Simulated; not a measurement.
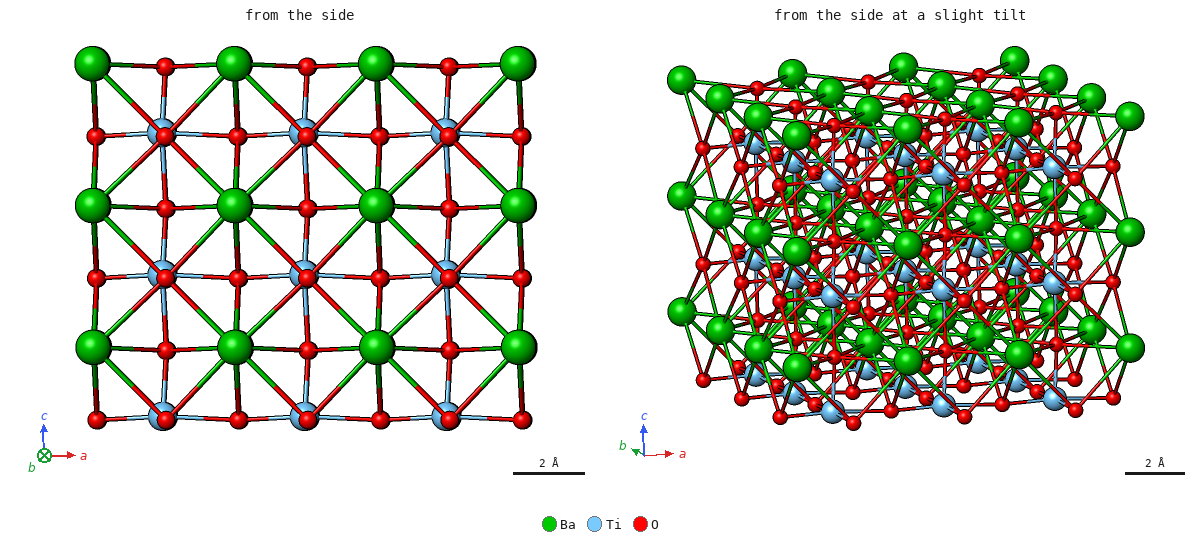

A ball-and-stick picture of a periodic slab, seen from the side and from the side at a slight tilt. The surface normal points up in side views; the vacuum is left out. 3×3 cells are drawn in the plane, with atoms at the edges repeated.

The cell holds 3 Ba, 3 Ti, 9 O.

**Which species face the vacuum on either side?**

The top face ends in Ba and O, the bottom face in O and Ti. The faces differ, so the slab can carry a dipole.

**What is the slab's thickness, atom centre to atom centre?**

About 10 Å from the lowest to the highest atom.

**Count the planes and say what each contains, starting at the top.**

Six planes: BaO / TiO2 / BaO / TiO2 / BaO / TiO2.

The structure comes from a structure as deposited in the Crystallography Open Database. The crystal was then opened or pressed together across a cut. The program was used for an electronic-structure calculation on it.

At this level of theory the run's own cell isn't at rest (forces up to 1.5 eV/Å), so its distances can differ from those at equilibrium, the more so the softer the solid.

The r2SCAN single point behind this (15 atoms in its input) took 40 s of wall time on 2 threads of Intel Xeon 6975P-C (Granite Rapids), with a peak memory of 1.2 GiB. The host was shared, so the time is rough. The program was a development build.
